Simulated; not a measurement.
ScAs (slab)

Input file:

```
crystal:
  lattice:
    - [3.8240499229, 0.0, 0.0]
    - [0.0, 3.8240499229, 0.0]
    - [0.0, 0.0, 19.7873682153]
  atoms:
    - { symbol: Sc, position: [0.5, 0.5, 0.2021491669] }
    - { symbol: As, position: [0.0, 0.0, 0.2021491669] }
    - { symbol: Sc, position: [0.0, 0.0, 0.3353293378] }
    - { symbol: As, position: [0.5, 0.5, 0.3430152076] }
basis:
  ecutwfc: 420
kpoints:
  mp_grid: { grid: [7, 7, 1] }
hamiltonian:
  xc: pbe
  dispersion: d3bj
scf:
  occupations: { method: gaussian, width: 0.1 }
output:
  forces: true
  eigenvalues: true
  write_density: true
  write_potential: true
  elf: true
  volumetric_format: npy
efield:
  axis: 3
  dipole_correction: true
  ramp_width: 0.04
```

Run with:

```sh
dft run input.yaml --threads 1 --pin off --max-ram 3072MiB --backend cpu --events-out ev --progress --plain --runs-dir out
```

Not relaxed (largest force component 0.8 eV/Å).

Computed with DFT PBE+D3(BJ), scalar-relativistic, plane waves, PAW.

The density is the valence pseudo-density of a PAW calculation; it isn't the true density close to the nuclei.

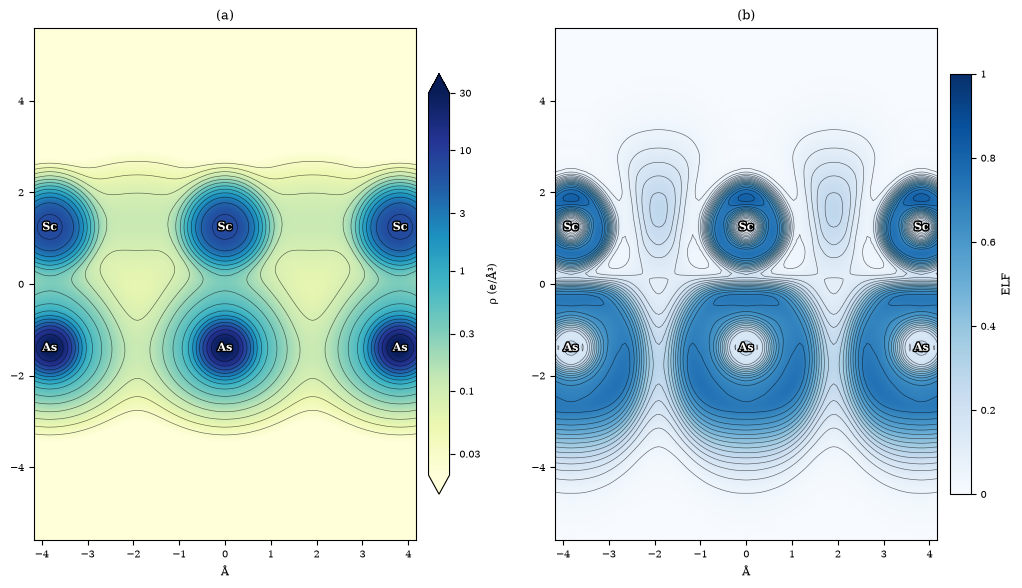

Figure 1. (a) valence charge density (pseudo); (b) ELF on the (010) plane of the calculation cell, a cut from vacuum to vacuum.

Question: Read the bonding off the picture.

Answer:
- The section cuts through As and Sc sites.
- Sc–As (2.64 Å): ρ at the midpoint is about 0.34 e/Å³; the ELF is about 0.55 at the midpoint.
- The density dies away to nearly zero in the vacuum.
- The features right at Sc lie inside the PAW spheres, where the map follows smoothed inner orbitals and isn't to be read closely.

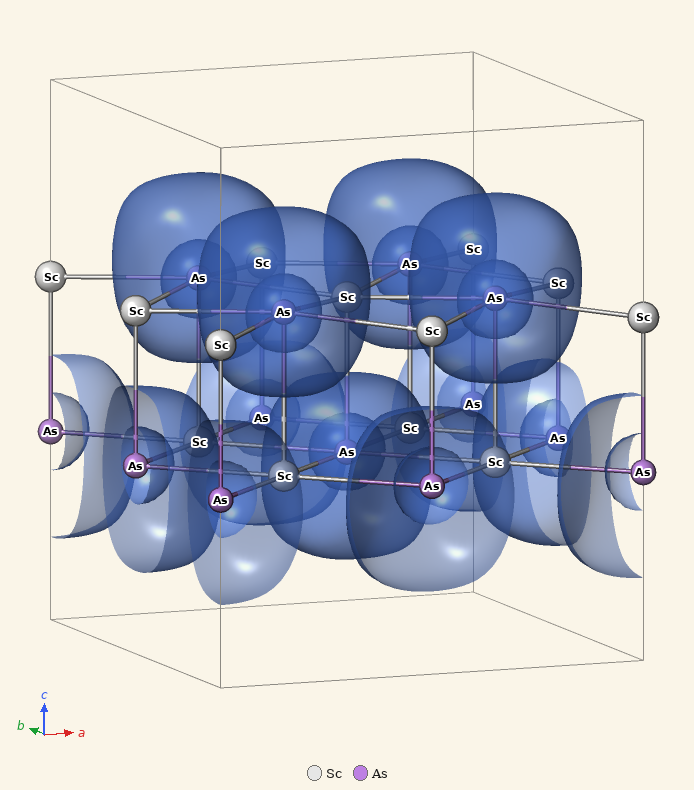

Figure 2. Isosurface of the electron localisation function at 0.55 (blue), seen slightly off an axis. Only the valence region is drawn (cores and ρ < 0.01 e/Å³ removed). Sticks mark near contacts.

Question: Describe the localisation domains.

Answer: At this value the surface marks out two regions wrapped around As (the valence shell of each), counted in one cell of 4 atoms. Counts are for one cell; the picture repeats the cell along the surface.


 Sc–As (2.70 Å): the ELF is about 0.50 at the midpoint.

Question: Does the calculation make it a metal, or give it a gap?

Answer: It has no gap at the Fermi level in this calculation.

Cost: a run of the PBE+D3(BJ) single point behind this (4 atoms in its input) took 25 s of wall time on one thread of AMD EPYC (Zen 3), with a peak memory of 0.47 GiB. The host was shared, so the time is rough. The program was a development build.
